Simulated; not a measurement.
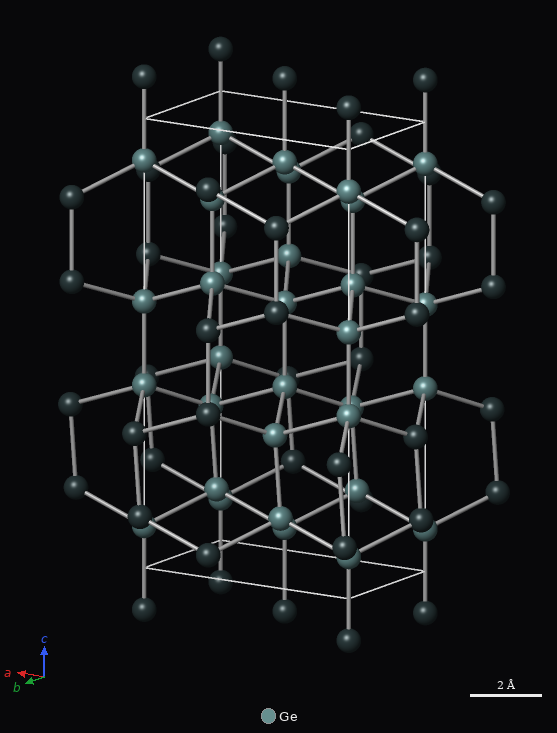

The figure gives a ball-and-stick picture of the atoms, viewed from a general direction. The frame is the conventional unit cell; atoms at its boundary are shown with their periodic copies. Atoms of adjacent cells appear where they bond to atoms in the box, in fainter colours.

Size of the cell: a = 6.94 Å, b = 4.00 Å, c = 13.15 Å, α = 90.00°, β = 90.00°, γ = 90.00°.

Bonds shown: Ge–Ge up to 2.74 Å (cut-off distances).

The composition is Ge.

State the lattice type.

Base-centred monoclinic.

State the space group and its number.

Cm (No. 8).

What lies around Ge?

Each Ge has four Ge in a distorted tetrahedral arrangement at about 2.4 to 2.7 Å.

In how many dimensions do the bonds extend?

The bonds build a three-dimensional framework.

The cell started as a structure listed in the Materials Project. The cell was then strained or its atoms displaced on purpose. The program was used for an electronic-structure calculation on it.

At this level of theory the run's own cell isn't at rest (force components up to 1.4 eV/Å), so its distances can differ from those at equilibrium, the more so the softer the solid.

Cost: the PBEsol single point behind this (8 atoms in its input) took 70 s on 2 threads of Arm Neoverse V2, with a peak memory of 1.4 GiB. Command: `dft run input.yaml --threads 2 --pin off --max-ram 5120MiB --backend cpu --events-out ev --progress --plain --runs-dir out`. The host was shared with other jobs. The program was a development build.
